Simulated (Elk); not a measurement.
The coordinates of a crystal:

```yaml
crystal:
  lattice:
    - [4.49037, 0.00000, 0.00000]
    - [0.00000, 4.49037, 0.00000]
    - [0.00000, 0.00000, 4.49037]
  atoms:
    - { symbol: Li, position: [0.00000, 0.00000, 0.00000] }
    - { symbol: Li, position: [0.00000, 0.50000, 0.50000] }
    - { symbol: Li, position: [0.50000, 0.00000, 0.50000] }
    - { symbol: Li, position: [0.50000, 0.50000, 0.00000] }
```

> What would you see if this were drawn?

The element is lithium. Space group: Fm-3m (No. 225). Lattice: face-centred cubic. Among the common structure types it is face-centred cubic (Cu type). The cell holds four atoms. Li bonds to twelve Li in a cuboctahedral arrangement at 3.18 Å. The bonds build a three-dimensional framework.

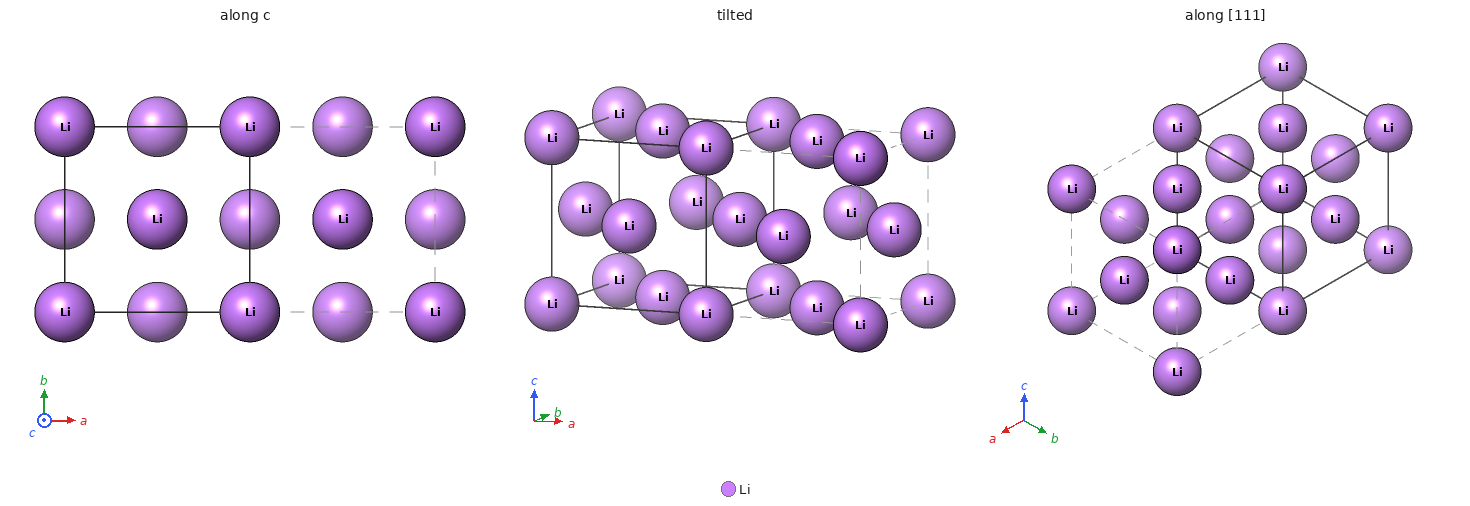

Spheres-only drawing of the structure, looking along the c axis, slightly off an axis and along [111]. A block of 2×1×1 cells is shown, with one conventional unit cell in solid outline. Colours: lithium purple.

Its origin is a structure as deposited in the Crystallography Open Database. The cell was then strained or its atoms displaced on purpose. Elk was used for an electronic-structure calculation on it.

The Elk run behind this took 7.1 s of wall time on one thread of Intel Xeon 6975P-C (Granite Rapids). Launch command: `OMP_NUM_THREADS=1 elk`. The host was shared with other jobs, which can slow a run.
